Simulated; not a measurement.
Consider Rb$_{2}$NaFeF$_{6}$.

Space group Fm-3m; spin-polarised. Net moment 5.0 μB in the 10-atom cell of the calculation; other magnetic orders weren't tried.

Input file:

```
crystal:
  lattice:
    - [0.0, 4.231, 4.231]
    - [4.231, 0.0, 4.231]
    - [4.231, 4.231, 0.0]
  atoms:
    - { symbol: Rb, position: [0.25, 0.25, 0.25] }
    - { symbol: Rb, position: [0.75, 0.75, 0.75] }
    - { symbol: Na, position: [0.5, 0.5, 0.5] }
    - { symbol: Fe, position: [0.0, 0.0, 0.0], spin: 4.0 }
    - { symbol: F, position: [0.7716, 0.2284, 0.2284] }
    - { symbol: F, position: [0.2284, 0.7716, 0.2284] }
    - { symbol: F, position: [0.2284, 0.7716, 0.7716] }
    - { symbol: F, position: [0.7716, 0.2284, 0.7716] }
    - { symbol: F, position: [0.2284, 0.2284, 0.7716] }
    - { symbol: F, position: [0.7716, 0.7716, 0.2284] }
magnetization:
  spin_polarized: true
basis:
  ecutwfc: 420
  fft_grid_basis: typed
kpoints:
  mp_grid: { grid: [6, 6, 6] }
hamiltonian:
  xc: pbesol
  pseudopotentials: { kind: paw }
scf:
  occupations: { method: gaussian, width: 0.05 }
output:
  forces: true
  stress: true
  eigenvalues: true
  bader: true
  write_density: true
  volumetric_format: npy
  populations: true
  elf: true
```

Launched as:

```sh
dft run input.yaml --threads 2 --pin off --max-ram 4096MiB --backend cpu --events-out ev --progress --plain --runs-dir out
```

The picture shows the conventional cell (a = 8.46 Å, b = 8.46 Å, c = 8.46 Å, α = 90.00°, β = 90.00°, γ = 90.00°).

Computed with an electronic-structure code, DFT PBEsol, scalar-relativistic, plane waves, PAW.

How does the converged density differ from a superposition of free atoms?

F–Fe (1.93 Å): Δρ is +0.04 e/Å³ at the midpoint (close to a masked core, so read it with care).
- F–Na (2.30 Å): Δρ is about zero at the midpoint (close to a masked core, so read it with care).
- F–Rb (3.00 Å): Δρ is −0.010 e/Å³ at the midpoint, so little or no bond charge builds up halfway.
- Over the whole cell, outside the masked cores, the largest gain lies at the edge of the masked core of F, and the largest loss lies at the edge of the masked core of Fe.
- In all about 0.18 e an atom is rearranged against the free atoms.
- Bader charges: Rb +0.89, Na +0.89, Fe +1.93 and F −0.77 e.

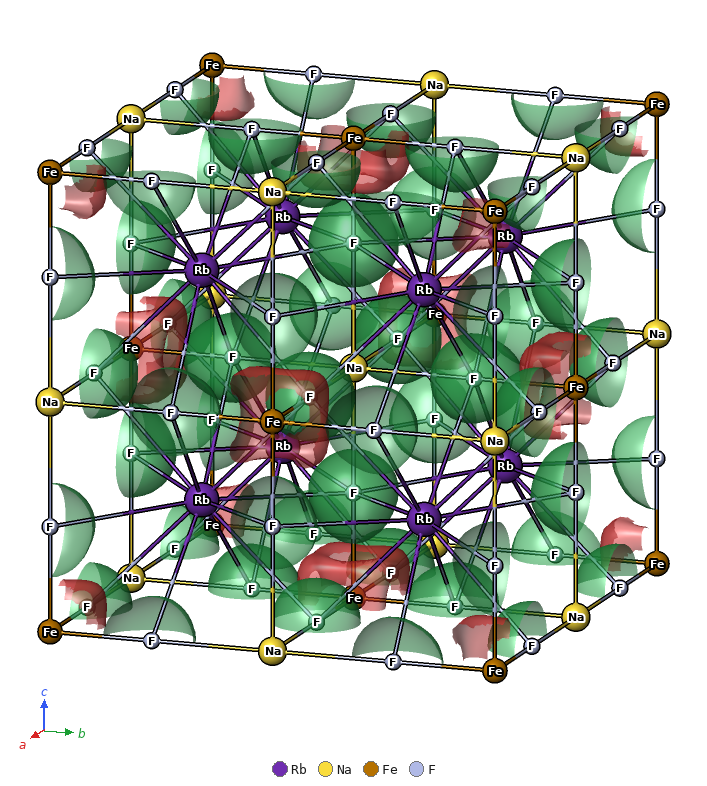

Computed deformation density: green surfaces at +0.06 and red ones at −0.06 e/Å³, in the conventional cell seen slightly off an axis (the regions close to the nuclei are left out).

Cores are masked to 1.0 Å (Rb), 1.0 Å (Na), 0.9 Å (Fe) and 0.6 Å (F).

Core electrons are frozen (PAW), so the fields are smoothed inside the atomic spheres.

Run time: the run behind this (10 atoms in its input) took 71 s of wall time on 2 threads of Arm Neoverse N1, with a peak memory of 0.56 GiB. The host was shared, and the program was a development build.
